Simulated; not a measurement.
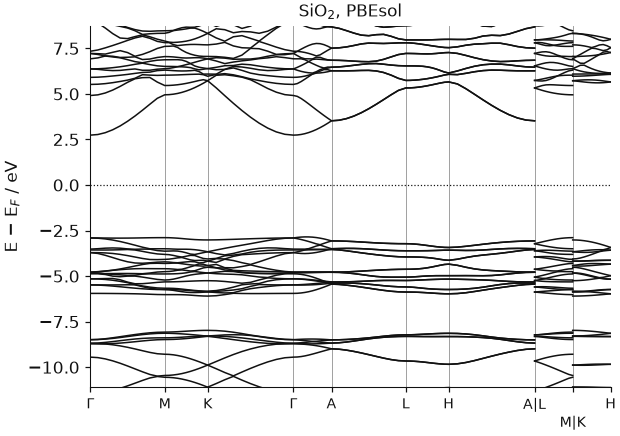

Band structure. Energies are counted from the Fermi level.

**Which Bravais lattice do the labels of the path belong to?**

A hexagonal (primitive) lattice: the path Γ–M–K–Γ–A–L–H–A|L–M|K–H runs through the special points of its Brillouin zone.

The material is SiO2, space group P6_322 (No. 182), 12 atoms in the cell; a = 5.069 Å, c = 8.558 Å (hexagonal axes).

Method: PBEsol, built-in PAW, no spin polarisation, no spin-orbit coupling, 6×6×3 k mesh, 420 eV cutoff, Fermi-Dirac smearing of 0.05 eV.

**Is there a gap? Give its size, its kind and where the band edges lie.**

The material is gapped. The gap along this path is 5.59 eV, from the valence-band top between Γ and A to the conduction-band bottom at Γ; the smallest direct gap, between Γ and A, is only slightly larger at 5.62 eV. At M the top valence band lies only 0.04 eV lower.

The PAW data sets were made with another functional. LDA, GGA and most meta-GGA functionals understate gaps. The usual form of SiO2 is α-quartz.

Time and hardware: the PBEsol band structure behind this (12 atoms in its input) needed 41 s of wall time on 4 threads of Intel Xeon at 2.5 GHz (Skylake/Cascade Lake), with a peak memory of 0.97 GiB. The host was shared, and the program was a development build.
